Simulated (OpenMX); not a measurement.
**A series of single points on ScAs**

System: ScAs (Fm-3m, 2 atoms in the cell).
Method: Kohn-Sham DFT of a periodic cell, PBE, OpenMX 2013 PBE set, no spin polarisation (OpenMX 3.8.5).

The 7 runs differ only in the geometry, by an even scaling of the cell at fixed fractional positions. The structure derives from an entry of the Crystallography Open Database.

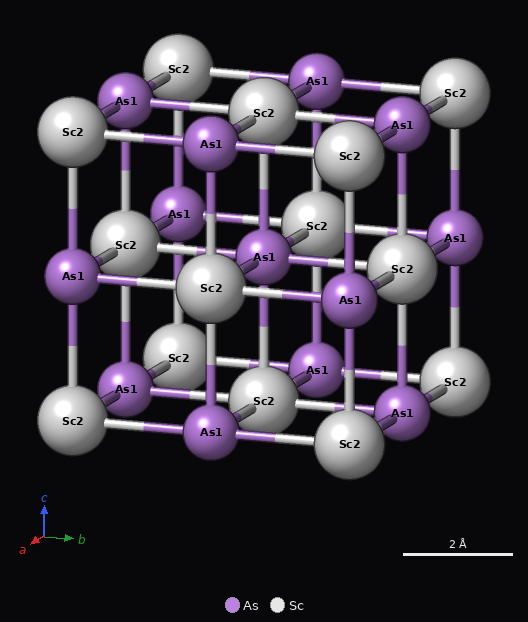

Figure 1. The structure of run 4 (ball-and-stick view of the cell 4 times as large as that of the calculation, set on its symmetry axes, seen slightly off an axis; atoms are numbered from 1 in the order of the input).

**Input of run 4**
```
System.CurrrentDirectory             ./
System.Name                          ScAs
DATA.PATH                            ./DFT_DATA13
level.of.stdout                      1
level.of.fileout                     0
Species.Number                       2
<Definition.of.Atomic.Species
  As  As7.0-s3p2d2           As_PBE13
  Sc  Sc7.0-s3p2d2           Sc_PBE13
Definition.of.Atomic.Species>

Atoms.Number                         2
Atoms.SpeciesAndCoordinates.Unit     FRAC
<Atoms.SpeciesAndCoordinates
    1  As    0.5000000000    0.5000000000    0.5000000000   7.500  7.500
    2  Sc    0.0000000000    0.0000000000    0.0000000000   5.500  5.500
Atoms.SpeciesAndCoordinates>

Atoms.UnitVectors.Unit               Ang
<Atoms.UnitVectors
     0.0000000000    2.7320000000    2.7320000000
     2.7320000000    0.0000000000    2.7320000000
     2.7320000000    2.7320000000    0.0000000000
Atoms.UnitVectors>

scf.XcType                           GGA-PBE
scf.SpinPolarization                 off
scf.ElectronicTemperature            580.226
scf.energycutoff                     500.0
scf.maxIter                          100
scf.EigenvalueSolver                 band
scf.Kgrid                            9 9 9
scf.Mixing.Type                      rmm-diisk
scf.Init.Mixing.Weight               0.05
scf.Min.Mixing.Weight                0.001
scf.Max.Mixing.Weight                0.3
scf.Mixing.History                   25
scf.Mixing.StartPulay                8
scf.criterion                        1.0e-8
scf.stress.tensor                    on
MD.Type                              nomd
```

Command:
```bash
openmx ScAs.dat -nt 1 > ScAs.std
```

Run 3 has the same physical settings and fractional positions; its lattice vectors (Å) are:
```
   0.000000    2.713664    2.713664
   2.713664    0.000000    2.713664
   2.713664    2.713664    0.000000
```

**Results, with one run withheld**

| run | volume per atom (Å³) | free energy per atom, from the lowest run given (meV) |
| --- | --- | --- |
| 1 | 19.168 | 37.23 |
| 2 | 19.576 | 20.06 |
| 3 | 19.983 | ? |
| 4 | 20.391 | 1.74 |
| 5 | 20.799 | 0.00 |
| 6 | 21.207 | 2.20 |
| 7 | 21.615 | 8.55 |

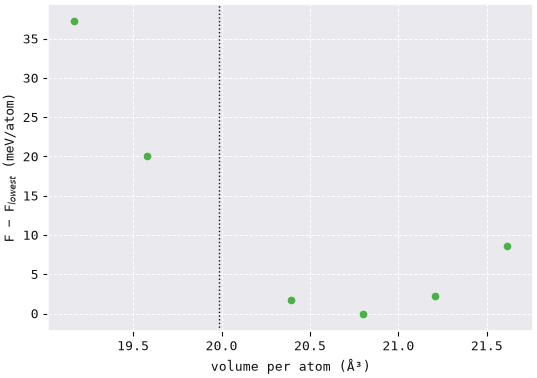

Figure 2. Free energy per atom of the runs given; the dotted line marks run 3.

Estimate the energy of run 3 from the others.

A cubic polynomial in V^(−2/3) (the Birch–Murnaghan form), fitted to the 6 runs given, misses them by at most 0.10 meV per atom. With x = V^(−2/3) − 0.13382 Å⁻², it reads F = 1.4587 + 2114.1 x + 7.0859e+05 x² − 1.6526e+06 x³ (meV per atom). At run 3 it gives 8.40 meV per atom, and the run itself gives 8.06. The fit has its minimum at 20.772 Å³ per atom, where V d²F/dV² gives 86 GPa: the bulk modulus at this level, since symmetry fixes the shape and the positions.

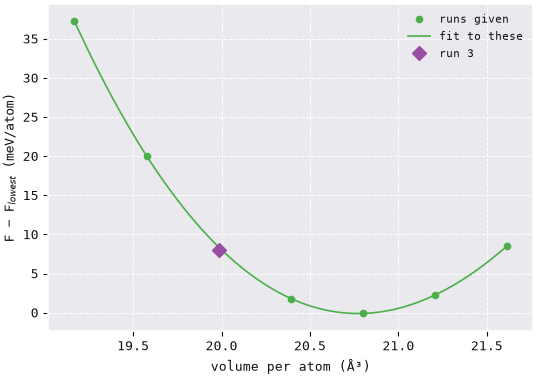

Figure 3. The fit and the withheld run.

**Some lines of the output (run 3)**
```
[...]
  Cell_Volume =    269.708518661522 (Bohr^3)
        Total energy (Hartree) at MD = 1
   kloop=0
   kloop=1
   kloop=364
```

Notes: Points of doubt noted for this run: few d functions beyond semicore. With a small basis of atomic orbitals these values can differ much from converged plane-wave results.

Run times: 7 timed runs behind this (PBE single point; inputs of 2 atoms) took 2.1 to 2.4 min of wall time each (median 2.2 min), on one thread of Arm Neoverse N1. The hosts were shared with other jobs.
